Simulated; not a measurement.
**A Fermi-surface study of ZrH in space group P4_2/mmc**

```xyz
4
Lattice="3.2428 0.0000 0.0000 0.0000 3.2428 0.0000 0.0000 0.0000 4.9480" Properties=species:S:1:pos:R:3 pbc="T T T"
Zr    0.0000    1.6214    0.0000
Zr    1.6214    0.0000    2.4740
H     0.0000    0.0000    3.7110
H     0.0000    0.0000    1.2370
```

All numbers here come from an electronic-structure code, DFT PBE, scalar-relativistic, plane waves, PAW; levels and slopes on a dense k mesh at the converged density. No spin polarisation. Mesh 28×28×18, interpolated with the band slopes. Unrelaxed database geometry.

Part 1: The sheets

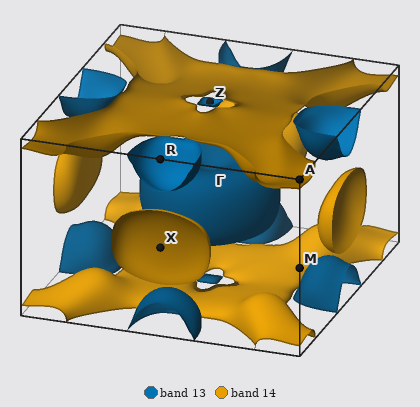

Fermi surface of this crystal. Each colour is one band. The brighter face of a sheet looks towards empty states.

> Summarise the topology of this Fermi surface.

Two bands cross the Fermi level; this is a three-dimensional metal. One further band (12) only grazes it, and is left out of the picture of the sheets.

Band 13: one hole pocket centred at Γ (5.9 % of the zone), two hole pockets centred at R (each 2.2 % of the zone) and specks under 0.04 % of the zone, which the mesh doesn't resolve and which may come from the interpolation.
Band 14: two electron pockets centred at X (each 1.3 % of the zone) and an open sheet between a empty part that runs through the repeated zones in all directions and a filled one that does so in two.
A pocket cut by a face of the zone is counted once with the part on the opposite face.

> How large are the density of states and the plasma frequency?

The density of states at the Fermi level is 2.0 states/eV per primitive cell. The intraband plasma frequencies along the cartesian axes x, y and z of the cell as given are 3.3, 3.3 and 4.5 eV.

Part 2: Cuts and bands

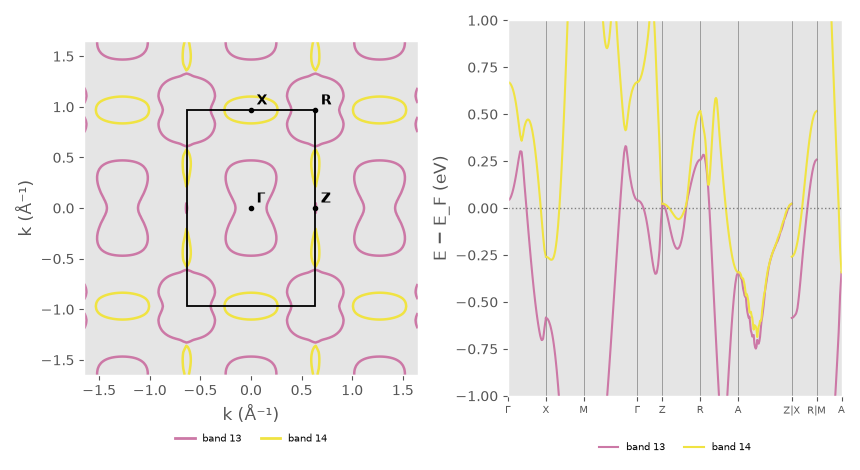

This crystal: cut through the Fermi surface in the plane through Γ, Z and R, and the bands that cross the Fermi level.

> Give each band's level at the labelled points, in eV from the Fermi level.

| band | Γ | Z | M | A | R | X |
| --- | --- | --- | --- | --- | --- | --- |
| band 13 | +0.04 | +0.02 | below | −0.34 | +0.26 | −0.58 |
| band 14 | +0.67 | +0.02 | above | −0.34 | +0.52 | −0.26 |

Negative values are filled states; "above" and "below" lie outside the plotted window.

Part 3: Speeds

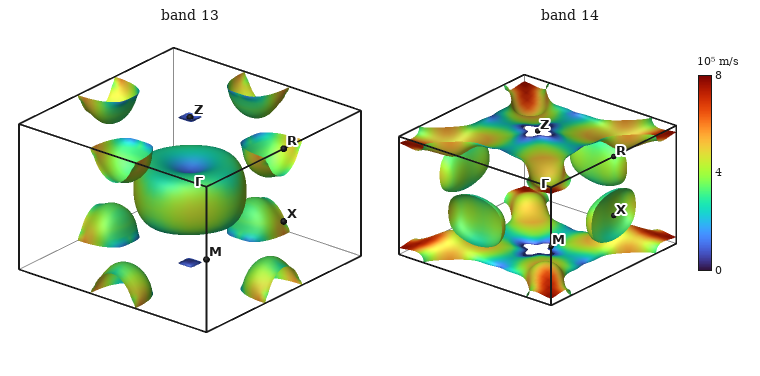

Fermi surface of this crystal, coloured by the Fermi speed.

> How fast are the electrons on each sheet?

Band 13: 1.7 to 5.1 × 10⁵ m/s over most of the sheet, 3.3 × 10⁵ m/s on average over states. Band 14: 2.2 to 7.1 × 10⁵ m/s over most of the sheet, 3.9 × 10⁵ m/s on average over states.

Part 4: Weight on the atoms

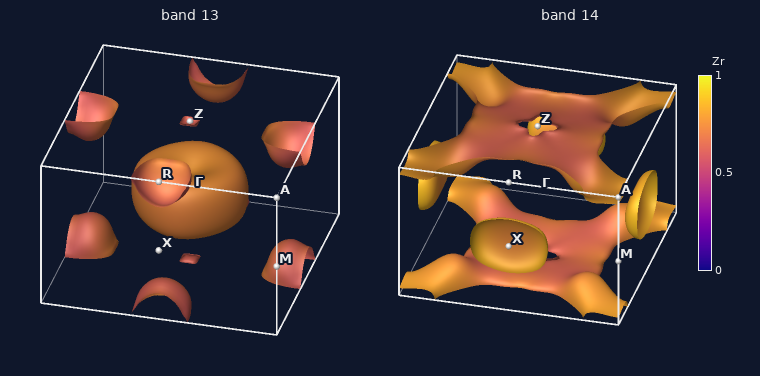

Fermi surface of this crystal, coloured by the weight of the states on Zr (Voronoi cells).

> How much Zr character do the sheets have, and what else?

Band 13: Zr (71 %) and H (29 %). Band 14: Zr (74 %) and H (26 %).

Spin-orbit coupling is left out; with Zr it can split, shift or remove sheets. A band edge lies within 0.03 eV of the Fermi level, so pockets and density of states there aren't settled. Necks and pockets thinner than about two mesh steps aren't resolved, so separate pockets may in truth be joined.

Time for the whole run: 82 s on 1 thread of Arm Neoverse N1, on a shared host, peak memory 0.75 GiB.
